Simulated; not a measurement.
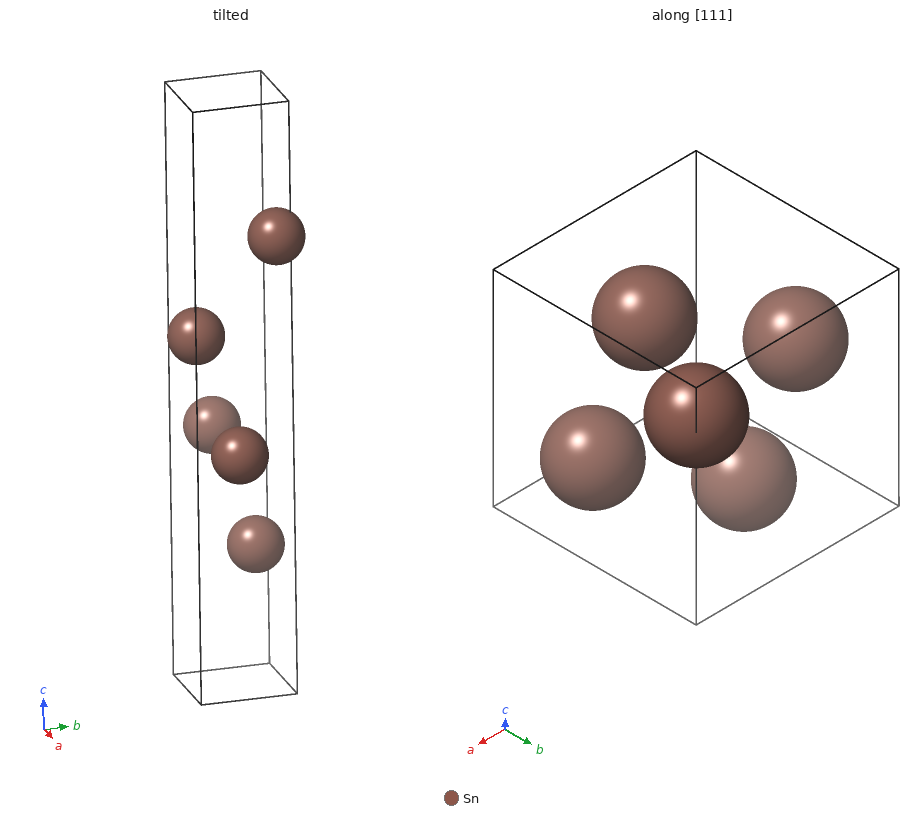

An orthographic spheres-only view of the structure, slightly off an axis and along [111]. One cell (the run's own, in a reduced setting) is framed, with atoms on its boundary repeated. Cell: a = 3.406 Å, b = 3.406 Å, c = 15.908 Å, α = 92.48°, β = 93.83°, γ = 119.08°.

- The element is tin.
- The cell holds four atoms.
- Sn takes two kinds of site: two a cell with nine Sn at about 3.4 to 3.6 Å; two a cell with twelve Sn in a cuboctahedral arrangement at about 3.4 to 3.6 Å.

Its origin is a structure listed in the Materials Project. The crystal was then opened or pressed together across a cut. A calculation with the program used it as input.

The r2SCAN single point behind this (4 atoms in its input) needed 1.8 min on 2 threads of Arm Neoverse V2, with a peak memory of 1.6 GiB. The host was shared, and the program was a development build.
